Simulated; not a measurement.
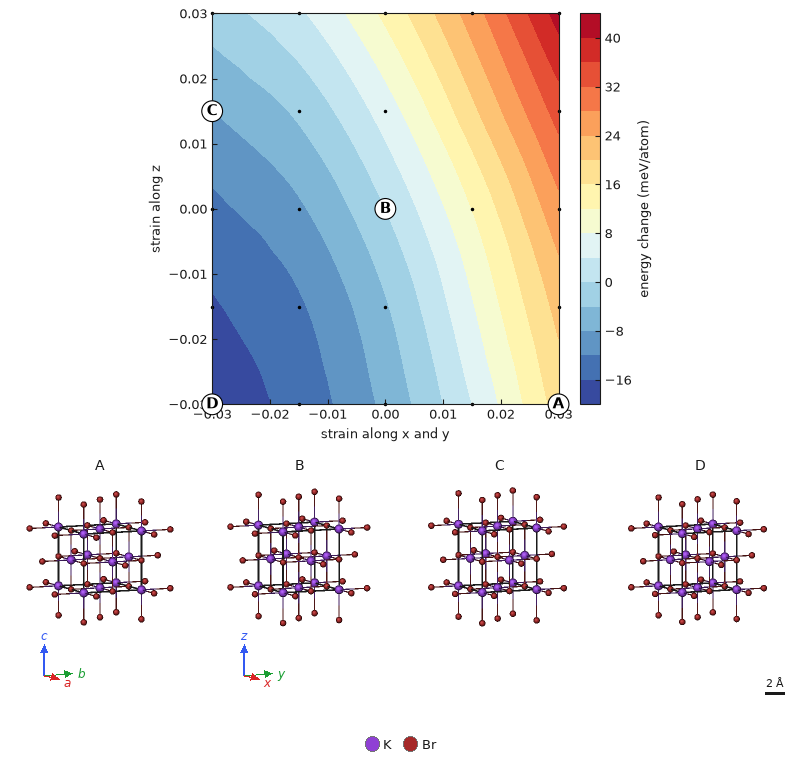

Energy scan for solid KBr (Fm-3m), in which the cell is strained equally along x and y and separately along z, with the atoms kept at their fractional coordinates. x, y and z are the Cartesian axes of the input. The map is interpolated between the computed points (dots). The lettered frames are marked on it. A ball-and-stick model of the conventional cell (4 times the calculation's cell), seen slightly off an axis. Lengths and directions refer to the drawn axes.

Method: DFT LDA, scalar-relativistic, plane waves, PAW. Set-up: plane-wave cutoff 420 eV; k-point mesh 6 × 6 × 6; occupations gaussian; smearing width 0.05 eV; no spin polarisation. Energies (free energies at the smearing named) are counted from the cell as listed in its source, which wasn't relaxed.

Describe the energy landscape.

In pairs of (strain along x and y; strain along z): the lowest computed point lies at (−0.030, −0.030) (−18.0 meV/atom), the highest at (0.030, 0.030) (41.6 meV/atom). It lies on the edge of the grid, so the true minimum may be outside the range scanned. The pressure runs from −2.4 GPa at (0.030, 0.030) to −0.1 GPa at (−0.030, −0.030). The frames lie at A (0.030, −0.030): 17.7 meV/atom, B (0.000, 0.000): 0.0 meV/atom, C (−0.030, 0.015): −8.1 meV/atom, D (−0.030, −0.030): −18.0 meV/atom.

The computed points:

Rows: strain along x and y; columns: strain along z; values in meV/atom; a dash marks a point that wasn't computed.

```tsv
	−0.030	−0.015	0.000	0.015	0.030
−0.030	−18.0	−16.4	−13.0	−8.1	−2.0
−0.015	−14.6	−12.6	−8.6	−3.2	3.3
0.000	−7.0	−4.4	0.0	5.9	12.9
0.015	4.0	–	12.0	–	25.9
0.030	17.7	21.3	26.8	33.7	41.6
```

Time and hardware: 23 of the runs behind this (LDA single point; inputs of 2 atoms) took 0.78 to 1.8 s of wall time each (median 1.3 s), on one thread (processor not recorded). Launch command: `dft run input.yaml --threads 1 --pin off --max-ram 1228MiB --backend cpu --events-out ev --progress --plain --runs-dir out`. The program was a development build.
